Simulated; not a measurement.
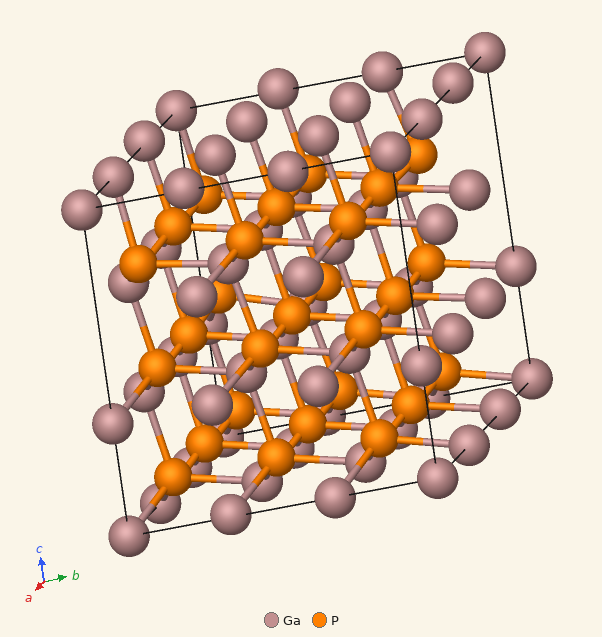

Ball-and-stick representation of a periodic structure, projected slightly off an axis. The lines enclose the simulation cell; boundary atoms appear with their images.

Contacts drawn as bonds: Ga–P up to 2.98 Å (cut-off distances).

The composition is Ga26P27.

To which atoms is each Ga bonded?

Each Ga has four P in a tetrahedral arrangement.

How do the bonded atoms link up through the crystal?

The bonds build a three-dimensional framework.

Its origin is a structure as deposited in the Crystallography Open Database, repeated into a supercell with a point defect put in. The atoms were relaxed in a fixed cell with the program, DFT, PBE, plane-wave PAW, scalar-relativistic.

Timing: the run behind this (53 atoms in its input) took 7.5 min of wall time on 4 threads of Intel Xeon Platinum 8488C (Sapphire Rapids), with a peak memory of 7.9 GiB. The host was shared, and the program was a development build.
